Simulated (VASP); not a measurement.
System: CdI2-type SnSe$_{2}$, space group P-3m1 (No. 164), 3 atoms in the cell.

```cif
data_structure
_symmetry_space_group_name_H-M 'P-3m1'
_symmetry_Int_Tables_number 164
_cell_length_a 3.8408
_cell_length_b 3.8408
_cell_length_c 6.0073
_cell_angle_alpha 90.000
_cell_angle_beta 90.000
_cell_angle_gamma 120.000
_cell_volume 76.75
loop_
_atom_site_label
_atom_site_type_symbol
_atom_site_symmetry_multiplicity
_atom_site_Wyckoff_symbol
_atom_site_fract_x
_atom_site_fract_y
_atom_site_fract_z
_atom_site_occupancy
Sn1 Sn 1 a 0.00000 0.00000 0.00000 1
Se1 Se 2 d 0.33333 0.66667 0.26551 1
```

Level of theory: TB-mBJ, VASP PAW PBE potentials, release 64 (Sn_d, Se), no spin polarisation, no spin-orbit coupling, 9×9×5 k mesh, 520 eV cutoff, Gaussian smearing of 0.03 eV; code VASP 6.6.1.

What does the calculation give for the electronic structure?

There is a gap; over the k points computed it is 0.95 eV (indirect; the smallest direct gap on the k mesh is 1.47 eV). Within the window shown, the tallest peak of the filled states lies 0.7 eV under the valence-band top, at about 3.5 states per eV and cell.

The PAW data sets were made with another functional. Spin-orbit coupling is left out, which matters for Sn and Se. This is a model potential built to give gaps, with no total energy. The cell was relaxed beforehand with PBE+D3.

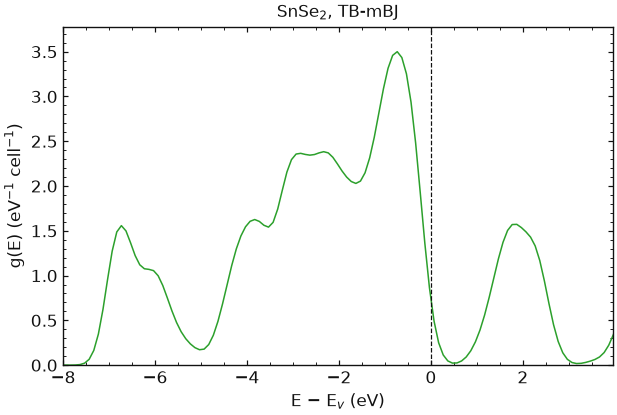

Density of states. Energies are counted from the top of the valence band. The DOS curve is built from the levels of the k mesh with Gaussians 0.55 eV wide, which also blur the band edges; ripples of that width can come from the mesh.

Time and hardware: the TB-mBJ band structure behind this (3 atoms in its input) took 5 min of wall time on one MPI rank of Intel Xeon Platinum 8488C (Sapphire Rapids). Launch command: `mpirun -np 1 vasp_std > vasp.out`. The host was shared, so the time is rough.
